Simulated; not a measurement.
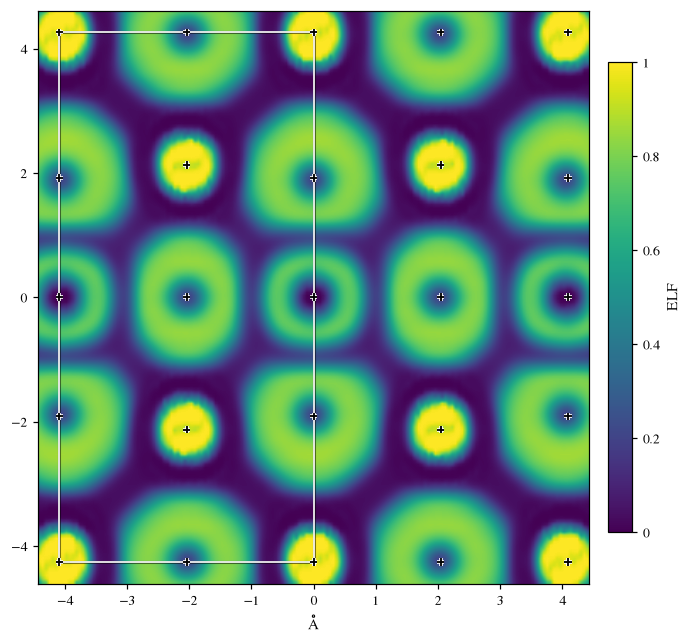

The electron localisation function on a plane through atoms (crosses mark nuclei in the plane).

Computed with an electronic-structure code, DFT r2SCAN, scalar-relativistic, plane waves, PAW.

Candidates:
A. Ti, a = 4.57 Å, b = 4.57 Å, c = 2.82 Å, α = 90.00°, β = 90.00°, γ = 120.00°. Space group P6/mmm; a cell that goes back to a database of computed crystals (as listed there, or changed since), not necessarily the ambient phase; computed without spin polarisation.
B. Li₃TaO₄, a = 4.09 Å, b = 4.09 Å, c = 8.52 Å, α = 90.00°, β = 90.00°, γ = 90.00°. Space group I4/mmm; a cell that goes back to a database of computed crystals (as listed there, or changed since), not necessarily the ambient phase.
C. P, a = 2.45 Å, b = 2.45 Å, c = 4.82 Å, α = 90.00°, β = 89.99°, γ = 90.00°. Space group P4/mmm; a cell that goes back to a database of computed crystals (as listed there, or changed since), not necessarily the ambient phase.

Which system is this?

Candidate B: Li₃TaO₄ on the (100) plane of the conventional cell, which holds Li, Ta and O. Ta–O (1.92 Å): the ELF peaks at about 0.80 in the valence shell of O, 0.6 Å from its nucleus, and drops to about 0.25 between the two atoms: no localised pair shows between them. Li–O (2.04 Å): the ELF peaks at about 0.80 in the valence shell of O, 0.6 Å from its nucleus, and falls to about 0.05 next to Li; an ionic contact with no shared pair.

Wall time of the runs: r2SCAN single point (8 atoms), 45 s on 2 threads; r2SCAN cell relaxation (2 runs, 2 to 3 atoms), 38 s to 2.5 min each on one thread. They ran on various Intel Xeon processors. Launch command of the longest: `dft run input.yaml --threads 1 --pin off --max-ram 2560MiB --backend cpu --events-out ev --progress --plain --runs-dir out`. This isn't a like-for-like benchmark. The hosts were shared, and the program was a development build.
